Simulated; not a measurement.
NbC

Input file:

```
crystal:
  lattice:
    - [0.0, 2.23455, 2.23455]
    - [2.23455, 0.0, 2.23455]
    - [2.23455, 2.23455, 0.0]
  atoms:
    - { symbol: Nb, position: [-0.005936, 0.004214, -0.003135] }
    - { symbol: C, position: [0.492181, 0.500829, 0.49746] }
hamiltonian:
  xc: blyp
  pseudopotentials: { kind: paw, accuracy: standard }
kpoints:
  mp_grid: { grid: [8, 8, 8] }
scf:
  occupations: { method: methfessel_paxton, width: 0.1 }
  n_extra_bands: 6
output:
  forces: true
  stress: true
  eigenvalues: true
  dos: { projected: true, de: 0.05, nscf_kmesh: { grid: [12, 12, 12] } }
  write_density: true
  write_potential: true
  elf: true
  volumetric_format: npy
```

Run with:

```sh
dft run input.yaml --threads 1 --pin off --max-ram 2560MiB --backend cpu --events-out ev --progress --plain --runs-dir out
```

Below, planes, directions and counts refer to the conventional cell (a = 5.47 Å, b = 3.16 Å, c = 3.16 Å, α = 90.00°, β = 125.26°, γ = 90.00°).

Space group Cm (the run itself found P1); changed on purpose from its base cell (atoms moved at random by about 0.05 A); computed pressure about 15 GPa in this cell.

Computed with Kohn-Sham DFT of a periodic cell, BLYP, SSSP efficiency PAW.

Predict the electron localisation function between the atoms.

Answer. Nb–C (2.25 Å): the ELF peaks at about 0.80 in the valence shell of C, 0.7 Å from its nucleus, and is about 0.25 at the midpoint.

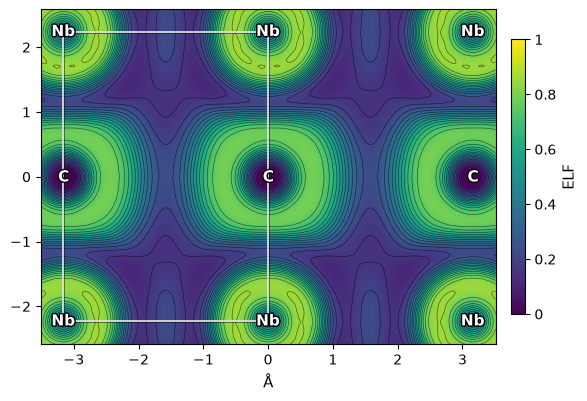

Computed electron localisation function on the (101̄) plane of the conventional cell. 

Core electrons are frozen (PAW), and the valence fields are smoothed inside the atomic spheres.

The run behind this (2 atoms in its input) took 58 s on one thread of Arm Neoverse V1, with a peak memory of 0.55 GiB. The host was shared with other jobs. The program was a development build.
